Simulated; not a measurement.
# CuO (P4/mmm): notebook, part 2 of 2

Earlier steps stand in the parts before.

### 4 Relaxation of cell and atoms, PBE, target pressure 5 GPa, at which the enthalpy is minimised

input.yaml

```yaml
crystal:
  lattice:
    - [4.160937, 0.0, 0.0]
    - [0.0, 4.160937, 0.0]
    - [0.0, 0.0, 3.887643]
  atoms:
    - { symbol: Cu, position: [0.5, 0.0, 0.5] }
    - { symbol: Cu, position: [0.0, 0.5, 0.5] }
    - { symbol: Cu, position: [0.0, 0.0, 0.0] }
    - { symbol: O, position: [0.0, 0.0, 0.5] }
    - { symbol: O, position: [0.5, 0.0, 0.0] }
    - { symbol: O, position: [0.0, 0.5, 0.0] }
hamiltonian:
  xc: pbe
  pseudopotentials: { kind: paw }
kpoints:
  mp_grid: { grid: [7, 7, 7] }
scf:
  occupations: { method: fermi_dirac, width: 0.05 }
output:
  forces: true
  stress: true
  eigenvalues: true
  write_density: true
  write_potential: true
  elf: true
  volumetric_format: npy
relax:
  f_tol: 0.01
  max_steps: 40
  cell: { stress_tol: 0.05, p_target: 5.0 }
```

Potentials or basis: built-in PAW.

Started as:

```bash
> dft run input.yaml --threads 2 --pin off --max-ram 5632MiB --backend cpu --events-out ev --progress --plain --runs-dir out
```

Output:

```text
Warning: RAYON_NUM_THREADS=2 ignored (pool sized by the plan → 2); use --threads N
Engine: dft, aarch64-unknown-linux-gnu
Pseudopotentials: kind: paw
Pseudopotential: Cu, paw, valence charge 19, recommended cutoff 420 eV (normal), Cu.paw
Pseudopotential: O, paw, valence charge 6, recommended cutoff 420 eV (normal), O.paw
Functional definition: PBE
  parameter kappa = 0.804
  parameter beta = 0.06672455060314922
  exchange = pbe_x(kappa = kappa, mu = beta*pi^2/3)
  correlation = pbe_c(beta = beta)
Crystal: 6 atoms, lattice volume = 67.308 Å³
Basis set: ecut = 420 eV, 1309 PW (Γ), exchange–correlation on 60×60×54 points (8 copies of the dense FFT grid, shifted against one another)
Bands: 45, of which v1, the nominal top of the filled ones, is band 38 counted from 1 (37 counted from 0)
Symmetry: 16 space group operations
Space group: P4/mmm (ITA 123), of the structure as read, at distance tolerance 4.1e-5 Å
k-points: 40 of 343
Non-local potential: Cu, projectors of the file, l = 0: 3, l = 1: 2, l = 2: 3, l = 3: 1
Non-local potential: O, projectors of the file, l = 0: 2, l = 1: 2, l = 2: 1
PAW form: soft (Blöchl's): semilocal exchange-correlation on the pseudo side does not see the compensation charge
PAW one-centre angular grid: Cu, 590 points (default); XC on 64 Gauss nodes
PAW one-centre angular grid: O, 110 points (default); XC on 64 Gauss nodes
Initial density: superposition of atomic densities (neutral atoms: chi_scale 0, normalization atom), corrected by the library's trained network
Initial wavefunctions: pseudopotential atomic-orbital guess
Functional: x = pbe(κ = 0.804, μ = 0.2195149727645171), c = pbe(β = 0.06672455060314922)
[... 111 lines left out ...]
  E_vpaw       = -1461.382519  (= ΣTr[D̂ρ^β])
  E_aug_tail   = 0.008099  (compensation charges beyond the density's cutoff)
  E_ewald      = -9373.641767
  E_smearing   = -0.028352  (= −TS)
  E_closure    = -0.000000  (closes the sum)
  Σ components = -21572.142254   (vs F -21572.142254, Δ=0.00e0)
--- Forces (eV/Å), atoms counted from 1 ---
  atom   1  Cu    -0.00000000    -0.00000000     0.00000000
  atom   2  Cu    -0.00000000    -0.00000000     0.00000000
  atom   3  Cu    -0.00000000    -0.00000000     0.00000000
  atom   4  O     -0.00000000     0.00000000     0.00000000
  atom   5  O      0.00000000    -0.00000000     0.00000000
  atom   6  O      0.00000000     0.00000000     0.00000000
  max |Σ_I F_I| component: 1.63e-29 eV/Å
--- Stress (GPa, compression-positive) ---
        4.997084       0.000000      -0.000000
        0.000000       4.997084       0.000000
       -0.000000       0.000000       5.003048
  P = ⅓ Tr σ = 4.9991 GPa (49.991 kbar)
--- Band table (eV; the first three rows and the last of 40) ---
  k-point 0: bands = ["-102.2414", "-101.7261", "-101.7249", "-59.6735", "-59.5832", "-59.5832", "-59.2369", "-59.2355", "-59.1693", "-59.1693", "-58.9311", "-58.9311", "-9.5772", "-7.4661", "-6.9968", "4.3418", "4.5011", "4.5011", "7.0560", "7.0560", "7.1663", "7.3809", "7.4726", "7.5241", "7.5318", "7.5318", "8.0576", "8.0912", "8.1231", "8.3785", "8.3785", "8.6237", "8.6683", "8.6683", "8.9023", "8.9536", "8.9536", "8.9690", "9.0785", "11.7722", "16.6585", "18.1545", "19.3309", "19.3309", "21.6723"]
  k-point 1: bands = ["-102.2414", "-101.7261", "-101.7249", "-59.6735", "-59.5831", "-59.5831", "-59.2370", "-59.2355", "-59.1693", "-59.1693", "-58.9311", "-58.9311", "-9.5081", "-7.4765", "-6.9553", "4.0776", "4.5242", "4.5242", "6.4738", "6.4885", "6.5734", "6.5734", "7.4132", "7.5031", "7.9225", "7.9225", "8.0919", "8.1382", "8.1382", "8.1878", "8.6091", "8.6662", "8.7300", "8.7300", "8.9025", "9.2328", "9.3426", "9.3426", "9.4620", "12.4496", "16.9783", "18.5830", "19.1062", "19.1062", "20.8213"]
  k-point 2: bands = ["-102.2414", "-101.7261", "-101.7248", "-59.6734", "-59.5830", "-59.5830", "-59.2371", "-59.2355", "-59.1694", "-59.1694", "-58.9310", "-58.9310", "-9.3391", "-7.5135", "-6.8593", "3.6466", "4.5983", "4.5983", "5.2211", "5.5179", "5.9967", "5.9967", "7.5002", "7.5415", "7.7040", "7.7040", "8.0075", "8.2584", "8.4206", "8.4206", "8.5678", "8.9029", "8.9831", "8.9831", "9.0982", "9.4957", "9.8567", "9.8567", "10.1070", "13.9022", "17.6210", "18.6172", "18.6172", "19.7160", "20.0316"]
  k-point 39: bands = ["-102.2414", "-101.7255", "-101.7254", "-59.6737", "-59.5832", "-59.5832", "-59.2362", "-59.2361", "-59.1754", "-59.1630", "-58.9368", "-58.9256", "-8.9391", "-7.0611", "-7.0202", "2.4175", "2.9733", "2.9810", "4.9838", "5.0746", "5.0749", "5.2556", "5.5881", "7.8394", "8.0826", "8.1353", "8.3305", "8.3922", "8.3955", "8.5594", "9.0092", "9.2302", "9.3825", "9.9637", "10.5332", "11.4842", "11.5930", "11.6165", "11.6510", "12.6064", "17.4030", "18.6440", "18.7082", "19.6832", "19.6900"]
--- Relaxed structure (6 steps of the walk, 6 accepted, 2 SCFs on fresh bases) ---
  F+E_penalty+E_count = -21572.14225398 eV   max|allowed force component| = 1.622e-29 eV/Å   (the final SCF, on the basis selected at the relaxed cell)
  cell:  # Å, volume = 65.6725 Å³
    - [4.11489983991457, 1.1543212759016803e-33, -4.0878273606253306e-33]
    - [1.548329604742787e-33, 4.11489983991457, -9.357697809976288e-34]
    - [-3.0370797779332268e-33, -8.743075991554223e-34, 3.878511623613235]
  atoms:
    - { symbol: Cu, position: [0.5, 5.599305939253704e-37, 0.5000000000000001] }
    - { symbol: Cu, position: [-1.9731539928688325e-34, 0.5, 0.5000000000000001] }
    - { symbol: Cu, position: [2.3626974170147292e-34, 1.6582873982467453e-36, 8.6615502652713e-41] }
    - { symbol: O, position: [-8.780118934080833e-35, -2.0598595058664046e-36, 0.5000000000000001] }
    - { symbol: O, position: [0.5, -1.1904658983305394e-36, -7.874136662629291e-42] }
    - { symbol: O, position: [1.2382851791559713e-34, 0.5, -7.874136619865055e-42] }
```

v_z.tsv:

```text
# z_ang	v_es[eV]	v_tot[eV]
# format = dft-planar-average/11
# xc	pbe
# density_cutoff_ev	1680
# datasets	Cu=:simpson_from_first_knot:soft	O=:simpson_from_first_knot:soft
# lattice	4.114899840	0.000000000	-0.000000000
# lattice	0.000000000	4.114899840	-0.000000000
# lattice	-0.000000000	-0.000000000	3.878511624
# sites	6
# site	29	2.057449920	0.000000000	1.939255812
# site	29	-0.000000000	2.057449920	1.939255812
# site	29	0.000000000	0.000000000	0.000000000
# site	8	-0.000000000	-0.000000000	1.939255812
# site	8	2.057449920	0.000000000	-0.000000000
# site	8	0.000000000	2.057449920	-0.000000000
0.000000	9.808570e-1	-1.208485e1
0.143649	1.625691e0	-1.120205e1
0.287297	3.477085e0	-8.749846e0
0.430946	6.101027e0	-5.171628e0
0.574594	9.126722e0	-1.067281e0
0.718243	1.138911e1	2.270443e0
[... 19 lines left out ...]
3.591214	3.477085e0	-8.749846e0
3.734863	1.625691e0	-1.120205e1
```

Run time: 34 s. Hardware: 2 threads of Arm Neoverse V1, shared host; peak memory 0.4 GiB.

Results:

```yaml
Free_energy: -21572.1423 eV
Relaxed_volume: 10.95 Å³/atom
Relaxed_cell: a = 4.115 Å, b = 4.115 Å, c = 3.879 Å, α = 90.00°, β = 90.00°, γ = 90.00°
Space_group_after_relaxing: P4/mmm (No. 123)
Energy_change_on_relaxing_the_enthalpy_is_what_falls: +5.9 meV/atom
Ionic_steps: 8
Pressure_after_relaxing: 5.0 GPa
Band_gap_on_the_k_mesh: none (metal or under the smearing width)
```

Step by step:
```csv
step,energy change (eV),largest force (eV/Å),volume (Å³)
1,0.0000,0.0000,67.31
2,0.0088,0.0000,66.58
3,0.0261,0.0000,65.79
4,0.0265,0.0000,65.77
5,0.0271,0.0000,65.75
6,0.0329,0.0000,65.75
7,0.0350,0.0000,65.67
8,0.0352,0.0000,65.67
```

Final structure:
```xyz
6
Lattice="4.1149 0.0000 0.0000 0.0000 4.1149 0.0000 0.0000 0.0000 3.8785" Properties=species:S:1:pos:R:3 pbc="T T T"
Cu    2.0574    0.0000    1.9393
Cu    0.0000    2.0574    1.9393
Cu    0.0000    0.0000    0.0000
O     0.0000    0.0000    1.9393
O     2.0574    0.0000    0.0000
O     0.0000    2.0574    0.0000
```

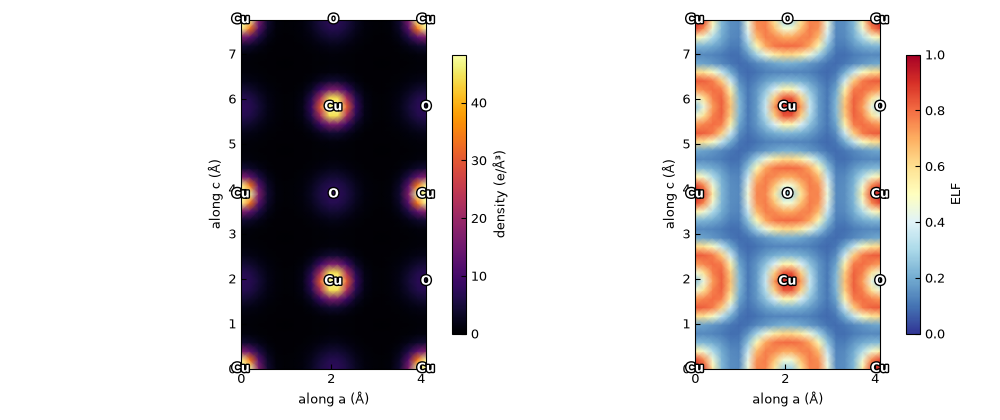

Density (left) and ELF (right) in the ac plane at y = 0.000 (fractional), which holds Cu and O. Only atoms in the plane are labelled; the density scale stops at 48.31 e/Å³. Both are smooth PAW fields of the valence electrons: close to the nuclei they are not physical.

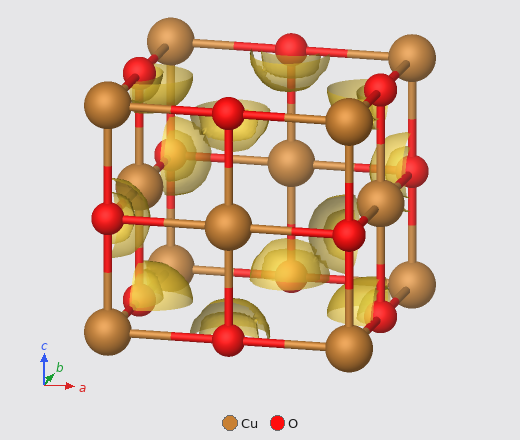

Surface of ELF = 0.77, just under the lower of the main maxima, in one cell; it is cut at the cell's faces.

The highest ELF values outside the cores: 0.87 beside O, off the lines to its neighbours, 0.6 Å from O; 0.83 in the shell around O, 0.6 Å from O.

Caveat: the plane-wave basis is chosen anew once the cell has moved, so the energies of steps on either side of that aren't comparable; the pressure holds a Pulay correction of +0.7 GPa for the finite cutoff; an odd number of electrons without spin polarisation forces a metal; a magnetic or distorted state may lie lower; the run has no spin polarisation, though such a crystal can be magnetic; semilocal functionals often make such compounds metallic where correlation or magnetic order opens a gap, which also shifts bond lengths. With open d or f shells a metallic result of PBE can be an artefact of self-interaction; +U or a hybrid may open a gap.

### 5 Relaxation of cell and atoms, PBE, target pressure 10 GPa, at which the enthalpy is minimised

Changes to input.yaml since step 4:

```diff
@@ -30,2 +30,2 @@
   max_steps: 40
-  cell: { stress_tol: 0.05, p_target: 5.0 }
+  cell: { stress_tol: 0.05, p_target: 10.0 }
```

Started as:

```bash
> dft run input.yaml --threads 2 --pin off --max-ram 5632MiB --backend cpu --events-out ev --progress --plain --runs-dir out
```

Wall time 36 s (2 threads of Arm Neoverse V1, shared host); peak memory 0.41 GiB.

The run converged. Its results:

| Property | Result |
| --- | --- |
| Free energy | -21572.0371 eV |
| Relaxed volume | 10.57 Å³/atom |
| Relaxed cell | a = 4.042 Å, b = 4.042 Å, c = 3.880 Å, α = 90.00°, β = 90.00°, γ = 90.00° |
| Space group after relaxing | P4/mmm (No. 123) |
| Energy change on relaxing (the enthalpy is what falls) | +23.4 meV/atom |
| Ionic steps | 8 |
| Pressure after relaxing | 10.0 GPa |
| Band gap on the k mesh | none (metal or under the smearing width) |

The path:
```csv
step,energy change (eV),largest force (eV/Å),volume (Å³)
1,0.0000,0.0000,67.31
2,0.0373,0.0000,65.42
3,0.1252,0.0000,63.48
4,0.1208,0.0000,63.52
5,0.1204,0.0000,63.52
6,0.1324,0.0000,63.52
7,0.1398,0.0000,63.39
8,0.1404,0.0000,63.39
```

Final structure:
```
Cu O
1.0
     4.04205    0.00000    0.00000
     0.00000    4.04205    0.00000
     0.00000    0.00000    3.88000
Cu O
3 3
Direct
  0.50000 0.00000 0.50000
  0.00000 0.50000 0.50000
  0.00000 0.00000 0.00000
  0.00000 0.00000 0.50000
  0.50000 0.00000 0.00000
  0.00000 0.50000 0.00000
```

Levels at points of the mesh, in eV from the Fermi level:
```
           k point  band 36  band 37  band 38  band 39  band 40  band 41
(0.00, 0.00, 0.00)    -1.53    -1.53    -1.53    -1.39     1.33     6.41
```

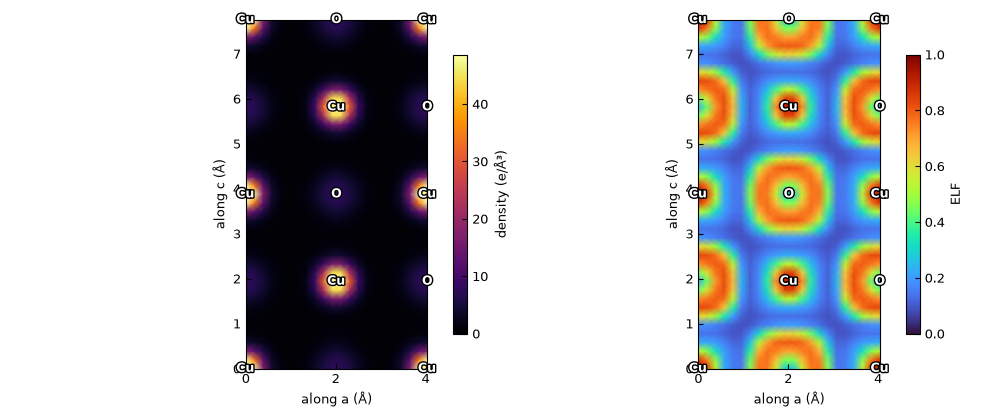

Density (left) and ELF (right) in the ac plane at y = 0.000 (fractional), which holds Cu and O. Only atoms in the plane are labelled; the density scale stops at 48.61 e/Å³. Both are smooth PAW fields of the valence electrons: close to the nuclei they are not physical.

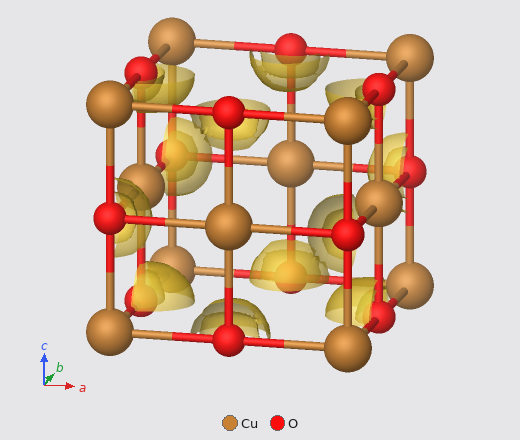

Surface of ELF = 0.77, just under the lower of the main maxima, in one cell; it is cut at the cell's faces.

The highest ELF values outside the cores: 0.87 beside O, off the lines to its neighbours, 0.6 Å from O; 0.83 in the shell around O, 0.6 Å from O.

Caveat: the plane-wave basis is chosen anew once the cell has moved, so the energies of steps on either side of that aren't comparable; the pressure holds a Pulay correction of +0.7 GPa for the finite cutoff; an odd number of electrons without spin polarisation forces a metal; a magnetic or distorted state may lie lower; the run has no spin polarisation, though such a crystal can be magnetic; semilocal functionals often make such compounds metallic where correlation or magnetic order opens a gap, which also shifts bond lengths. PBE usually gives volumes a little too large and moduli too small.

### 6 Relaxation of cell and atoms, PBE, target pressure 20 GPa, at which the enthalpy is minimised

Changes to input.yaml since step 5:

```diff
@@ -23,6 +23,2 @@
   eigenvalues: true
-  write_density: true
-  write_potential: true
-  elf: true
-  volumetric_format: npy
 relax:
@@ -30,2 +26,2 @@
   max_steps: 40
-  cell: { stress_tol: 0.05, p_target: 10.0 }
+  cell: { stress_tol: 0.05, p_target: 20.0 }
```

Potentials or basis: built-in PAW.

Started as:

```bash
> dft run input.yaml --threads 2 --pin off --max-ram 5632MiB --backend cpu --events-out ev --progress --plain --runs-dir out
```

Wall time 33 s (2 threads of Arm Neoverse V1, shared host); peak memory 0.41 GiB.

It converged, with:

| Quantity | Value |
| --- | --- |
| Free energy | -21571.7267 eV |
| Relaxed volume | 10.00 Å³/atom |
| Relaxed cell | a = 3.937 Å, b = 3.937 Å, c = 3.871 Å, α = 90.00°, β = 90.00°, γ = 90.00° |
| Space group after relaxing | P4/mmm (No. 123) |
| Energy change on relaxing (the enthalpy is what falls) | +75.1 meV/atom |
| Ionic steps | 8 |
| Pressure after relaxing | 20.0 GPa |
| Band gap on the k mesh | none (metal or under the smearing width) |

Step by step:
| step | energy change (eV) | largest force (eV/Å) | volume (Å³) |
| --- | --- | --- | --- |
| 1 | 0.0000 | 0.0000 | 67.31 |
| 2 | 0.1502 | 0.0000 | 63.14 |
| 3 | 0.4827 | 0.0000 | 59.67 |
| 4 | 0.4141 | 0.0000 | 60.16 |
| 5 | 0.4146 | 0.0000 | 60.16 |
| 6 | 0.4328 | 0.0000 | 60.16 |
| 7 | 0.4501 | 0.0000 | 60.01 |
| 8 | 0.4508 | 0.0000 | 60.01 |

Final structure:
```yaml
crystal:
  lattice:
    - [3.93750, 0.00000, 0.00000]
    - [0.00000, 3.93750, 0.00000]
    - [0.00000, 0.00000, 3.87061]
  atoms:
    - { symbol: Cu, position: [0.50000, 0.00000, 0.50000] }
    - { symbol: Cu, position: [0.00000, 0.50000, 0.50000] }
    - { symbol: Cu, position: [0.00000, 0.00000, 0.00000] }
    - { symbol: O, position: [0.00000, 0.00000, 0.50000] }
    - { symbol: O, position: [0.50000, 0.00000, 0.00000] }
    - { symbol: O, position: [0.00000, 0.50000, 0.00000] }
```

Levels at points of the mesh, in eV from the Fermi level:
| k point | band 34 | band 35 | band 36 | band 37 | band 38 | band 39 | band 40 | band 41 | band 42 | band 43 |
| --- | --- | --- | --- | --- | --- | --- | --- | --- | --- | --- |
| (0.00, 0.00, 0.00) | -1.96 | -1.70 | -1.61 | -1.59 | -1.59 | -1.41 | 1.38 | 6.79 | 8.43 | 9.28 |

Caveat: the plane-wave basis is chosen anew once the cell has moved, so the energies of steps on either side of that aren't comparable; the pressure holds a Pulay correction of +0.7 GPa for the finite cutoff; an odd number of electrons without spin polarisation forces a metal; a magnetic or distorted state may lie lower; the run has no spin polarisation, though such a crystal can be magnetic; semilocal functionals often make such compounds metallic where correlation or magnetic order opens a gap, which also shifts bond lengths.

### 7 The runs side by side

```csv
cell,target pressure (GPa),gap on the mesh (eV),pressure (GPa)
relaxed,0,none,0.0
relaxed to 2 GPa,2,none,2.0
relaxed to 5 GPa,5,none,5.0
relaxed to 10 GPa,10,none,10.0
relaxed to 20 GPa,20,none,20.0
```

Alike in all rows: task relaxation of cell and atoms; level PBE; potentials or basis built-in PAW; no spin polarisation; k mesh 7 × 7 × 7; cutoff (eV) 420; smearing fermi-dirac 0.05 eV.

Caveats: the plane-wave basis is chosen anew once the cell has moved, so the energies of steps on either side of that aren't comparable; an odd number of electrons without spin polarisation forces a metal; a magnetic or distorted state may lie lower; the run has no spin polarisation, though such a crystal can be magnetic; semilocal functionals often make such compounds metallic where correlation or magnetic order opens a gap, which also shifts bond lengths.

Absolute energies hang on the potentials; compare differences alone.
